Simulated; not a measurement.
System: NiPt.

```
Ni Pt
1.0
     2.68012    0.00000    0.00000
     0.00000    2.68012    0.00000
     0.00000    0.00000    3.61099
Ni Pt
1 1
Direct
  0.50000 0.50000 0.50000
  0.00000 0.00000 0.00000
```

Space group P4/mmm; a structure from a database of computed crystals, not necessarily the ambient phase; changed on purpose from its base cell (strain along c alone, the other axes held, atoms relaxed: +1.0 %); computed pressure about −2 GPa in this cell; spin-polarised.

Method: DFT PBEsol, scalar-relativistic, plane waves, PAW.

Question: What will maps of the valence pseudo-density, electron localisation function and spin density show?

Answer: Ni–Pt (2.62 Å): ρ at the midpoint is about 0.38 e/Å³; the ELF is about 0.30 at the midpoint (no shared electron pair shows on this line).
The largest spin moments sit on Ni: +0.7 μB; Pt: +0.3 μB in one cell of 2 atoms: parallel moments (a ferromagnetic arrangement) in this solution. The cell of the calculation (2 atoms) carries 1.0 μB of net spin moment.

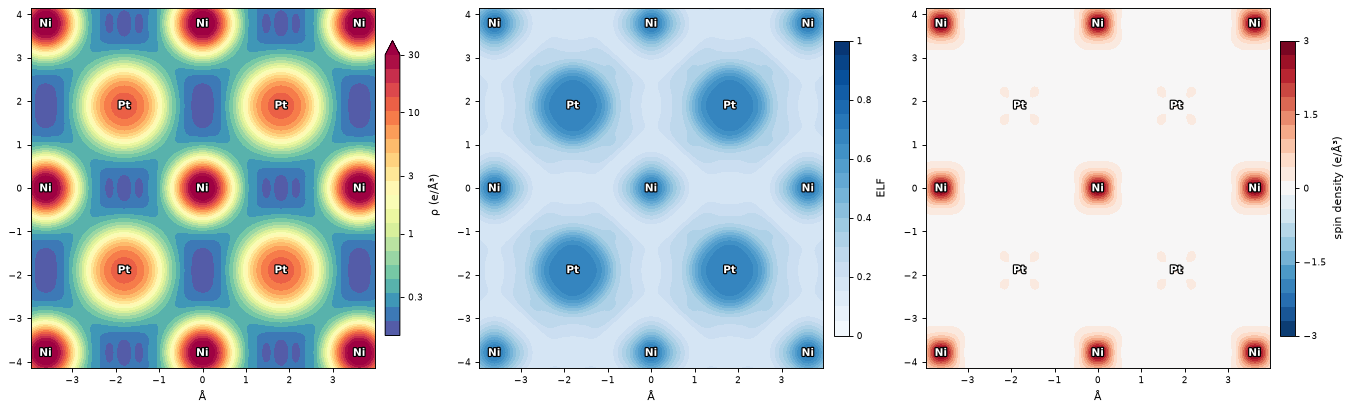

Computed valence pseudo-density, electron localisation function and spin density on the (11̄0) plane of the conventional cell, in this order. 

Core electrons are frozen (PAW), and the valence fields are smoothed inside the atomic spheres.

Time and hardware: the PBEsol single point behind this (2 atoms in its input) took 48 s of wall time on one thread (processor not recorded). Command: `dft run input.yaml --threads 1 --pin off --max-ram 1331MiB --backend cpu --events-out ev --progress --plain --runs-dir out`. The program was a development build.
